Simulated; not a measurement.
Given this structure:

```xyz
8
Lattice="3.0160 3.0160 0.0000 -3.0160 3.0160 0.0000 0.0000 0.0000 4.2145" Properties=species:S:1:pos:R:3 pbc="T T T"
O     1.5080    4.5240    0.0000
Co    0.0000    0.0000    0.0000
O     0.0000    0.0000    2.1072
O    -1.5080    4.5240    0.0000
Co    1.5080    4.5240    2.1072
Co    0.0000    3.0160    0.0000
O     0.0000    3.0160    2.1072
Co   -1.5080    4.5240    2.1072
```

**Work out the structure from the coordinates.**

Its composition is CoO. Strictly the space group is I4/mmm (No. 139, within 0.01 Å). It is a distorted form of a face-centred cubic structure, space group Fm-3m (No. 225) within 0.25 Å: rock salt (NaCl type). The cell comprises 4 formula units: 4 Co, 4 O. About every O there are six Co in an octahedral arrangement at 2.11 to 2.13 Å. The neighbours of Co are six O in an octahedral arrangement at 2.11 to 2.13 Å. The bonds build a three-dimensional framework.

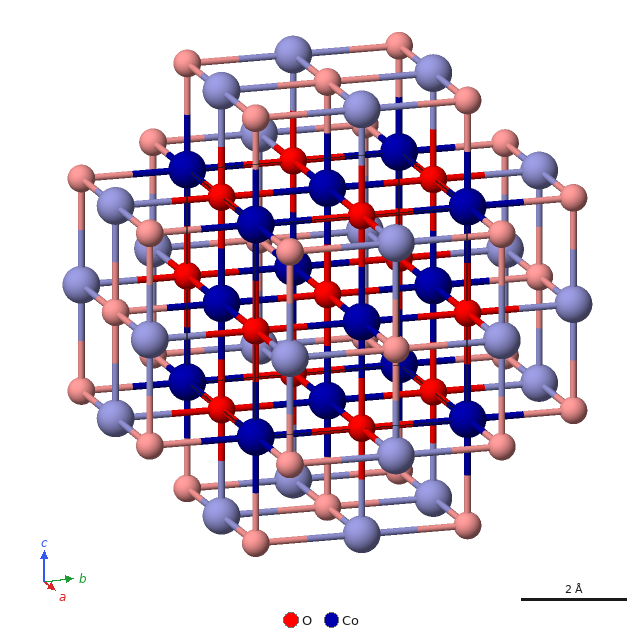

Crystal structure, ball-and-stick style, seen slightly off an axis. The parallelepiped is the drawn cell (a repeat of the simulation cell). Bonded atoms from the next cells complete the picture, in fainter colours.

The model was built from a structure as deposited in the Crystallography Open Database. Earlier steps of the study may have refined or changed the cell and positions. The program was used for an electronic-structure calculation on it.

Time and hardware: a run of the PBE single point behind this (2 atoms in its input) took 4.2 s on one thread of Intel Xeon Platinum 8259CL (Skylake/Cascade Lake). Command: `dft run input.yaml --threads 1 --pin off --max-ram 2560MiB --backend cpu --events-out ev --progress --plain --runs-dir out`. The host was shared, so the time is rough. The program was a development build.
